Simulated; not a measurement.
# LaI: what the fields show

Input

```
crystal:
  lattice:
    - [3.91086012775, 0.0, 0.0]
    - [-1.95543006387, 3.38690422128, 0.0]
    - [0.0, 0.0, 9.45278997239]
  atoms:
    - { symbol: La, position: [0.0, 0.0, 0.0] }
    - { symbol: La, position: [0.0, 0.0, 0.5] }
    - { symbol: I, position: [0.333333333333, 0.666666666667, 0.25] }
    - { symbol: I, position: [0.666666666667, 0.333333333333, 0.75] }
kpoints:
  mp_grid: { grid: [12, 12, 6] }
scf:
  occupations: { method: fermi_dirac, width: 0.08 }
hamiltonian:
  xc: pbesol
  pseudopotentials: { kind: paw }
relax:
  f_tol: 0.002
  max_steps: 80
  cell: { p_target: 4 }
output:
  forces: true
  stress: true
  write_density: true
  write_potential: true
  elf: true
  volumetric_format: npy
```

Run with:

```sh
dft run input.yaml --threads 1 --pin off --max-ram 3072MiB --backend cpu --events-out ev --progress --plain --runs-dir out
```

Below, planes, directions and counts refer to the conventional cell (a = 3.81 Å, b = 3.81 Å, c = 9.32 Å, α = 90.00°, β = 90.00°, γ = 120.00°).

The fields are those of the run's last geometry, not of the input's.

Space group P6₃/mmc; computed pressure about 4 GPa in this cell.

Theory: DFT, PBEsol, PAW with the program's default frozen-core files, scalar-relativistic; relaxation of cell and atoms.

The density is the valence pseudo-density of a PAW calculation; it isn't the true density close to the nuclei.

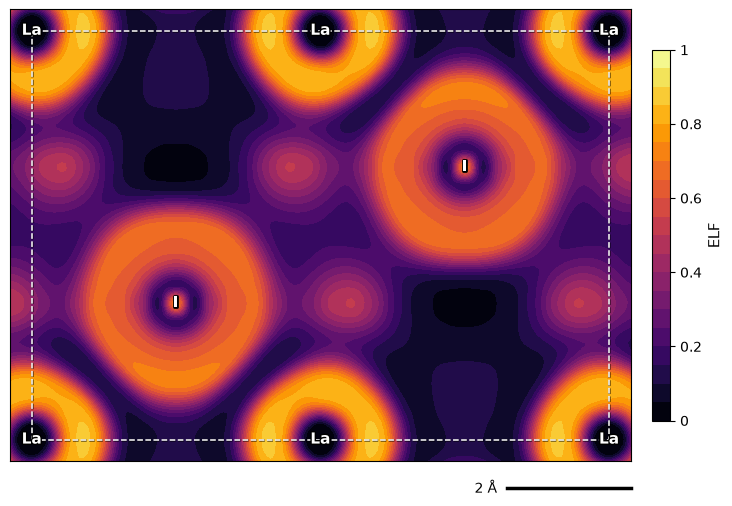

Figure 1. ELF on the (110) plane of the conventional cell.

**Interpret the plot.**

Atoms in the plane: La and I. La–I (3.20 Å): the ELF is about 0.20 at the midpoint (no shared electron pair shows on this line). The features right at La lie inside the PAW spheres, where the map follows smoothed inner orbitals and isn't to be read closely.

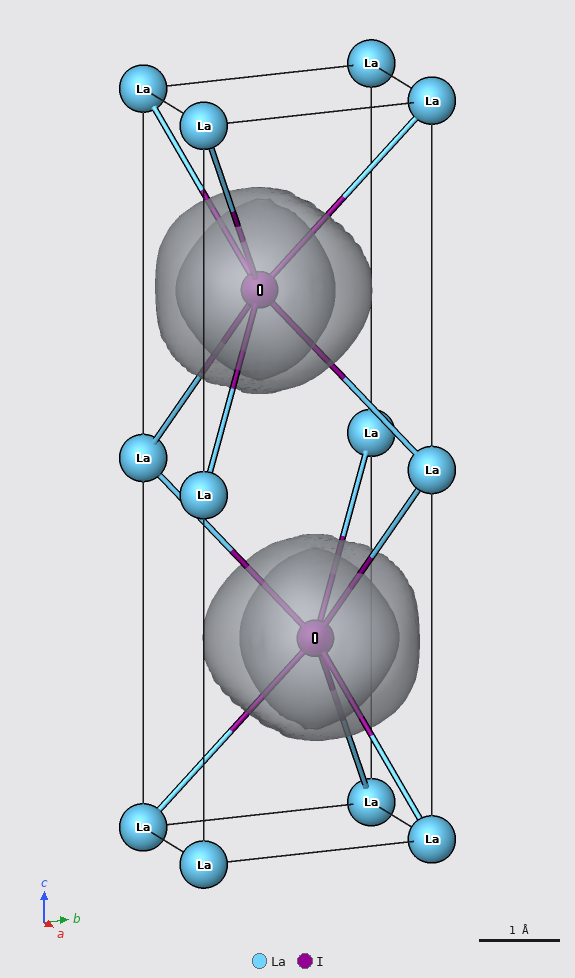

Figure 2. Isosurface of the electron localisation function at 0.65 (grey), seen slightly off an axis. Only the valence region is drawn (cores and ρ < 0.01 e/Å³ removed). Sticks mark near contacts.

**Identify the bonds, lone pairs and shells in this picture.**

The ELF exceeds this value in two regions wrapped around I (the valence shell of each), counted in one cell of 4 atoms. Regions shared between cells count once.

**Does the calculation make it a metal, or give it a gap?**

It has no gap at the Fermi level at this level of theory.

The PBEsol relaxation behind this (4 atoms in its input) took 85 s (wall time) on one thread of Intel Xeon Platinum 8375C (Ice Lake), with a peak memory of 0.62 GiB. The host was shared, and the program was a development build.
